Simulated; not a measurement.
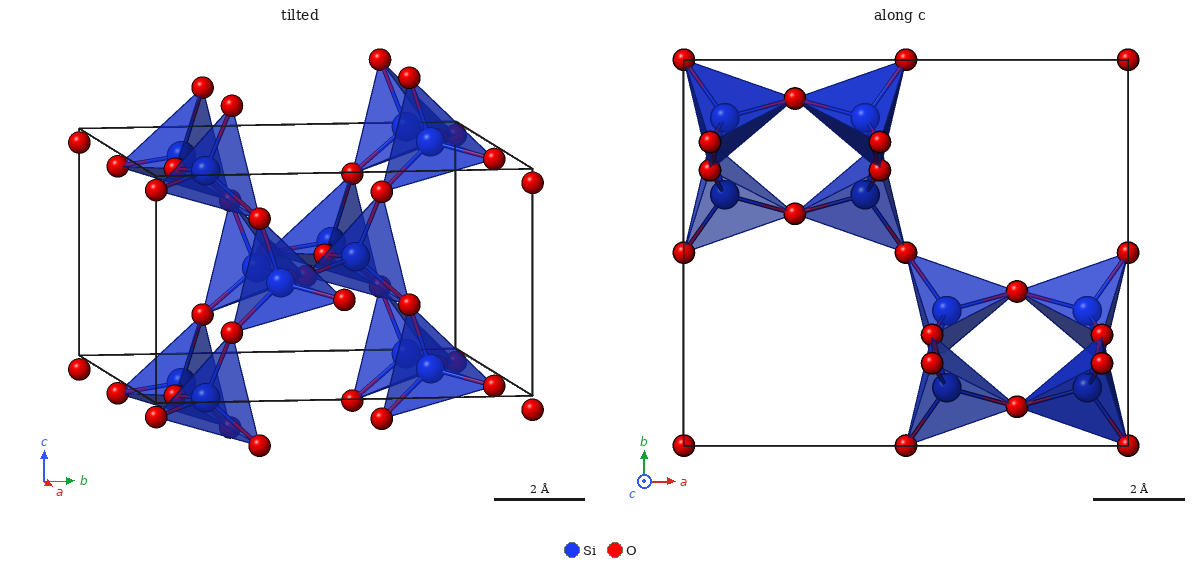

The structure above is drawn in polyhedral style and viewed slightly off an axis and along the c axis. The outline marks the conventional unit cell. A few atoms beyond the faces are included.

SiO2, space group Ima2 (No. 46), a = 9.837 Å, b = 8.545 Å, c = 5.104 Å, α = 90.00°, β = 90.00°, γ = 90.00°. Provenance: a structure as deposited in the Crystallography Open Database. Earlier steps of the study may have refined or changed the cell and positions. A calculation with the program used it as input.

This one geometry was computed with an electronic-structure code (DFT, plane waves, PAW) at four levels of theory: HSE06, r2SCAN, PBE0 and PBE. It was relaxed beforehand with r2SCAN.

Which level gives the highest pressure at this volume, and what does that say about its equilibrium volume?

Highest: PBE (3.6 GPa), which points to the largest equilibrium volume. Lowest, with the smallest volume: HSE06 (-0.1 GPa), r2SCAN (0.0 GPa) and PBE0 (-0.2 GPa). Levels within 0.5 GPa of each other can't be told apart.

How does the band gap change with the level of theory?

PBE: a gap of 5.73 eV, indirect; r2SCAN: a gap of 6.45 eV, indirect; HSE06: a gap of 7.45 eV, indirect; PBE0: a gap of 8.22 eV, indirect.

Collect the results in a table.

| level | cutoff (eV) | k-mesh of the run's cell | gap (eV) | pressure (GPa) |
| --- | --- | --- | --- | --- |
| HSE06 | 420 | 4×4×4 | 7.45 | -0.1 |
| r2SCAN | 500 | 6×6×6 | 6.45 | 0.0 |
| PBE0 | 420 | 4×4×4 | 8.22 | -0.2 |
| PBE | 420 | 6×6×6 | 5.73 | 3.6 |

Gaps are taken on the k-mesh, the band path or extra points of each run.

Wall time of the runs with 12 atoms in the input: r2SCAN single point, 20 s; PBE band structure, 23 s; HSE06 single point, 99 s; PBE0 single point, 1.7 min. They ran on one NVIDIA H100 GPU, with 2 threads of AMD EPYC 7R13 (Zen 3). Each time covers all that its run computed. The hosts were shared with other jobs. The program was a development build.
